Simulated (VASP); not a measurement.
## What a change does: single-point calculation on Ni2Si

System: Ni2Si (6 atoms in the cell).
Method of the first run: Kohn-Sham DFT of a periodic cell, PBE, VASP PAW PBE potentials, recommended, spin-polarised (VASP 6.6.1).

The structure derives from an entry of the Crystallography Open Database. 

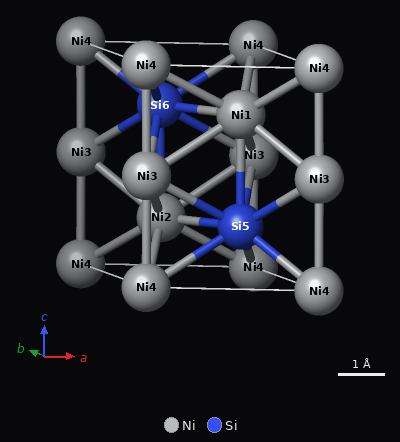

**Figure 1.** The input geometry (ball-and-stick view of the cell of the calculation, seen slightly off an axis; atoms are numbered from 1 in the order of the input). Near neighbours in the crystal (not all of them lie inside the picture): Ni has 6 Ni at 2.50 to 2.56 Å and 5 Si at 2.19 to 2.51 Å; Ni has 8 Ni at 2.46 to 2.56 Å and 6 Si at 2.52 to 2.56 Å; Si has 11 Ni at 2.19 to 2.56 Å.

### INCAR, the first run
```
SYSTEM = SiNi2
ALGO = Normal ; AMIX = 0.6
EDIFF = 1E-6 ; ENCUT = 520
GGA = PE ; ISIF = 2
ISMEAR = 1 ; ISPIN = 2
LASPH = .TRUE. ; LCHARG = .FALSE.
LMAXMIX = 4 ; LORBIT = 11
LREAL = .FALSE. ; LWAVE = .FALSE.
MAGMOM = 1 1 1 1 0 0 ; NBANDS = 37
NELM = 100 ; PREC = Accurate
SIGMA = 0.1
```

### KPOINTS, the first run
```
k-points
0
G
  6 6 5
  0 0 0
```

### POSCAR, the first run
```
SiNi2
1.0
    3.8360000000      0.0000000000      0.0000000000
   -1.9180000000      3.3220734489      0.0000000000
    0.0000000000      0.0000000000      4.9480000000
Ni Si
4 2
Direct
    0.6719940000      0.3310520000      0.7517800000
    0.3392450000      0.6698880000      0.2482640000
   -0.0000440000     -0.0017960000      0.5026040000
   -0.0040430000     -0.0054150000      0.0000400000
    0.6695540000      0.3305020000      0.2496190000
    0.3297440000      0.6652290000      0.7546770000
```

Launched with:
```bash
cat potpaw_PBE.64/Ni/POTCAR potpaw_PBE.64/Si/POTCAR > POTCAR
mpirun -np 1 vasp_std > vasp.out
```

Hardware: 1 thread of AMD EPYC (Zen 5), 450 GiB of memory available, shared host.

### OSZICAR and lines of OUTCAR (the first run)
```
N       E                     dE             d eps       ncg     rms          rms(c)
DAV:   1     0.330092531522E+03    0.33009E+03   -0.20419E+04 13744   0.168E+03
DAV:   2    -0.127326757995E+02   -0.34283E+03   -0.31930E+03 13626   0.346E+02
DAV:   3    -0.397158761273E+02   -0.26983E+02   -0.25116E+02 14807   0.116E+02
DAV:   4    -0.404170105749E+02   -0.70113E+00   -0.69758E+00 15534   0.182E+01
DAV:   5    -0.404392681722E+02   -0.22258E-01   -0.22252E-01 16674   0.285E+00    0.257E+01
DAV:   6    -0.552321251982E+02   -0.14793E+02   -0.93206E+01 15815   0.162E+02    0.414E+01
DAV:   7    -0.355254121949E+02    0.19707E+02   -0.40922E+01 16098   0.119E+02    0.680E+00
DAV:   8    -0.376518524714E+02   -0.21264E+01   -0.10533E+01 17633   0.803E+01    0.154E+01
DAV:   9    -0.356431232248E+02    0.20087E+01   -0.31237E+00 17158   0.564E+01    0.256E+00
DAV:  10    -0.356786976648E+02   -0.35574E-01   -0.74602E-01 17833   0.131E+01    0.224E+00
DAV:  11    -0.356604849424E+02    0.18213E-01   -0.20819E-01 15569   0.113E+01    0.109E+00
DAV:  12    -0.356610307364E+02   -0.54579E-03   -0.31242E-02 15465   0.320E+00    0.738E-01
DAV:  13    -0.356612249846E+02   -0.19425E-03   -0.92277E-03 16194   0.258E+00    0.667E-01
DAV:  14    -0.356603600122E+02    0.86497E-03   -0.35902E-03 16616   0.163E+00    0.385E-01
DAV:  15    -0.356604231543E+02   -0.63142E-04   -0.10368E-03 17320   0.525E-01    0.789E-02
DAV:  16    -0.356604441685E+02   -0.21014E-04   -0.23488E-04 15762   0.181E-01    0.401E-02
DAV:  17    -0.356604482313E+02   -0.40628E-05   -0.21352E-05 19521   0.506E-02    0.219E-02
DAV:  18    -0.356604503408E+02   -0.21095E-05   -0.47526E-06 14446   0.224E-02    0.823E-03
DAV:  19    -0.356604505799E+02   -0.23914E-06   -0.12207E-06  8296   0.136E-02
   1 F= -.35660451E+02 E0= -.35660276E+02  d E =-.523254E-03  mag=    -0.0002
[... from OUTCAR:]
  free energy    TOTEN  =       -35.66045058 eV
  energy without entropy =      -35.65992733  energy(sigma->0) =      -35.66027616
 E-fermi :  11.6556     XC(G=0): -13.1413     alpha+bet :-18.9700
  free  energy   TOTEN  =       -35.6604505799 eV
  energy  without entropy=      -35.6599273260  energy(sigma->0) =      -35.66027616
```

The input of the second run differs as follows (lines with − go, lines with + come):
```diff
-ALGO = Normal ; AMIX = 0.6
+ALGO = Normal ; AMIX = 0.8
```

Predict how the results change.

Both reach the same energy, so the change doesn't alter the result. The SCF takes 21 iterations against 19.

### OSZICAR and lines of OUTCAR (the second run)
```
N       E                     dE             d eps       ncg     rms          rms(c)
DAV:   1     0.330092531522E+03    0.33009E+03   -0.20419E+04 13744   0.168E+03
DAV:   2    -0.127326757995E+02   -0.34283E+03   -0.31930E+03 13626   0.346E+02
DAV:   3    -0.397158761273E+02   -0.26983E+02   -0.25116E+02 14807   0.116E+02
DAV:   4    -0.404170105749E+02   -0.70113E+00   -0.69758E+00 15534   0.182E+01
DAV:   5    -0.404392681722E+02   -0.22258E-01   -0.22252E-01 16674   0.285E+00    0.257E+01
DAV:   6    -0.719703170909E+02   -0.31531E+02   -0.13965E+02 15832   0.206E+02    0.576E+01
DAV:   7    -0.362176042562E+02    0.35753E+02   -0.59585E+01 16076   0.128E+02    0.934E+00
DAV:   8    -0.357146929602E+02    0.50291E+00   -0.95327E+00 17608   0.364E+01    0.447E+00
DAV:   9    -0.364475487644E+02   -0.73286E+00   -0.25862E+00 18504   0.430E+01    0.106E+01
DAV:  10    -0.356639868618E+02    0.78356E+00   -0.17144E+00 18188   0.313E+01    0.247E+00
DAV:  11    -0.357046217040E+02   -0.40635E-01   -0.30889E-01 18219   0.158E+01    0.275E+00
DAV:  12    -0.356567632074E+02    0.47858E-01   -0.11372E-01 18021   0.101E+01    0.978E-01
DAV:  13    -0.356648454321E+02   -0.80822E-02   -0.27989E-02 17450   0.493E+00    0.966E-01
DAV:  14    -0.356592604589E+02    0.55850E-02   -0.15700E-02 16811   0.431E+00    0.588E-01
DAV:  15    -0.356592436739E+02    0.16785E-04   -0.36030E-03 19804   0.151E+00    0.377E-01
DAV:  16    -0.356603939961E+02   -0.11503E-02   -0.11315E-03 18544   0.559E-01    0.133E-01
DAV:  17    -0.356604378299E+02   -0.43834E-04   -0.26668E-04 15918   0.155E-01    0.657E-02
DAV:  18    -0.356604422122E+02   -0.43823E-05   -0.59498E-05 18390   0.927E-02    0.486E-02
DAV:  19    -0.356604527830E+02   -0.10571E-04   -0.11644E-05 16686   0.398E-02    0.289E-02
DAV:  20    -0.356604512690E+02    0.15140E-05   -0.35977E-06 13249   0.249E-02    0.181E-02
DAV:  21    -0.356604509609E+02    0.30805E-06   -0.13231E-06  8871   0.140E-02
   1 F= -.35660451E+02 E0= -.35660278E+02  d E =-.517481E-03  mag=    -0.0005
[... from OUTCAR:]
  free energy    TOTEN  =       -35.66045096 eV
  energy without entropy =      -35.65993348  energy(sigma->0) =      -35.66027847
 E-fermi :  11.6552     XC(G=0): -13.1413     alpha+bet :-18.9700
  free  energy   TOTEN  =       -35.6604509609 eV
  energy  without entropy=      -35.6599334801  energy(sigma->0) =      -35.66027847
```

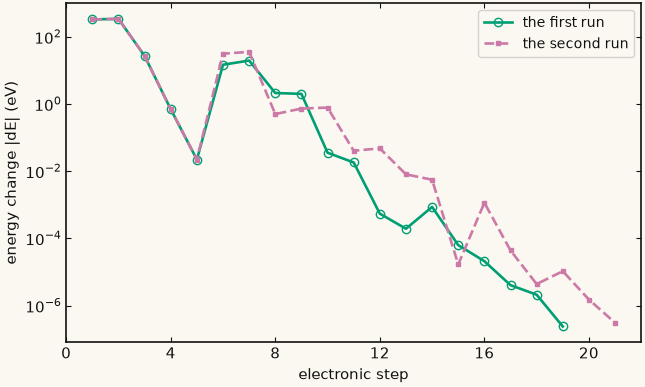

**Figure 2.** Convergence of the two runs: energy change |dE| against the electronic step. The first run takes 19 steps in all, and the second run takes 21.

### The two runs side by side

| quantity | the first run | the second run |
| --- | --- | --- |
| outcome | converged | converged |
| free energy per atom (eV) | −5.9434 | −5.9434 |
| gap on the mesh (eV) | 0.00 | 0.00 |
| net moment of the cell (μB) | 0.00 | 0.00 |
| pressure (GPa) | 11.33 | 11.45 |
| largest force (eV/Å) | 0.532 | 0.532 |
| SCF iterations | 19 | 21 |
| irreducible k-points | 92 | 92 |
| plane waves at Γ | 1710 | 1710 |

For the first run: The cell is under a pressure of 11.3 GPa at this level, so it is not at its volume of zero pressure. For the second run: The cell is under a pressure of 11.4 GPa at this level, so it is not at its volume of zero pressure.

Timing: of two timed runs behind this (PBE single point; inputs of 6 atoms), the shorter needed 6.4 min of wall time and the longer 7.6 min, on one MPI rank of AMD EPYC 9R45 (Zen 5). The machines were shared with other jobs.
